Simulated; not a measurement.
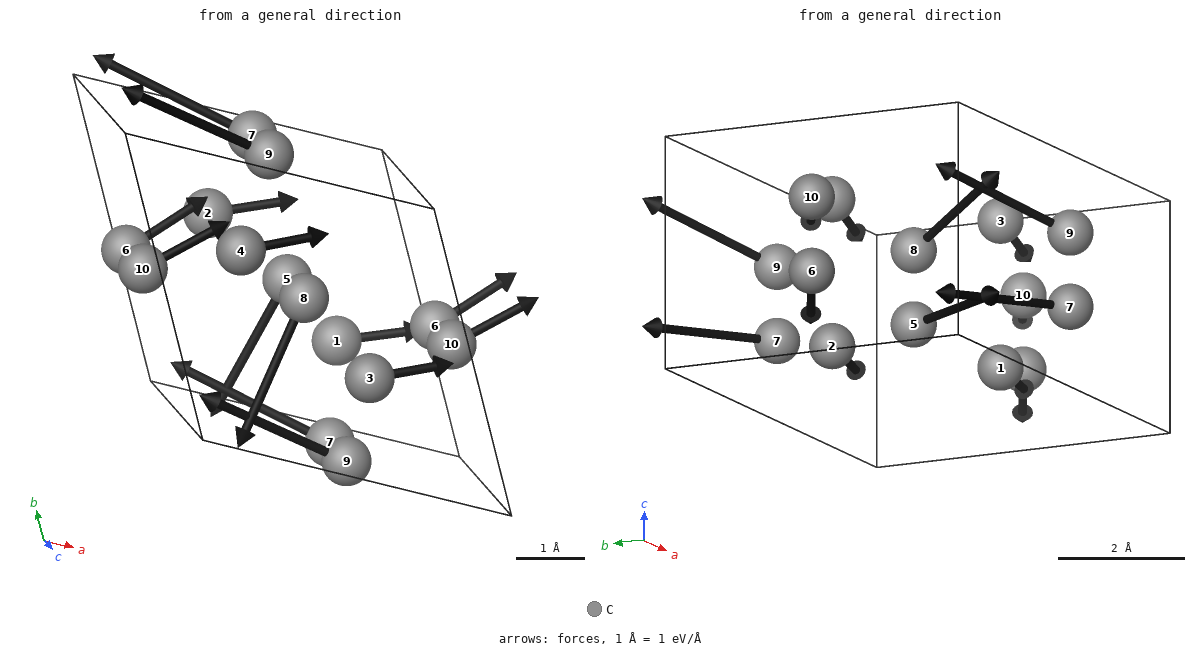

The image is a spheres-only drawing of a crystal, viewed from two general directions. The simulation cell is drawn as a box. The arrows are the computed forces on the atoms.

System: C. The calculation used DFT PBE, scalar-relativistic, plane waves, PAW, with E_cut = 420 eV, a 12×12×10 sampling of the Brillouin zone, Gaussian smearing of 0.15 eV, no spin polarisation.

**Is the structure at a minimum of the energy?**

No. The atoms still feel forces of up to about 2.3 eV/Å, far above a usual threshold of 0.01 to 0.03 eV/Å.

The cell started as a structure as deposited in the Crystallography Open Database. The cell was then strained or its atoms displaced on purpose. The program was used for an electronic-structure calculation on it.

The PBE single point behind this (10 atoms in its input) took 55 s (wall time) on 2 threads of Intel Xeon Platinum 8259CL (Skylake/Cascade Lake), with a peak memory of 1.1 GiB. The host was shared, so the time is rough. The program was a development build.
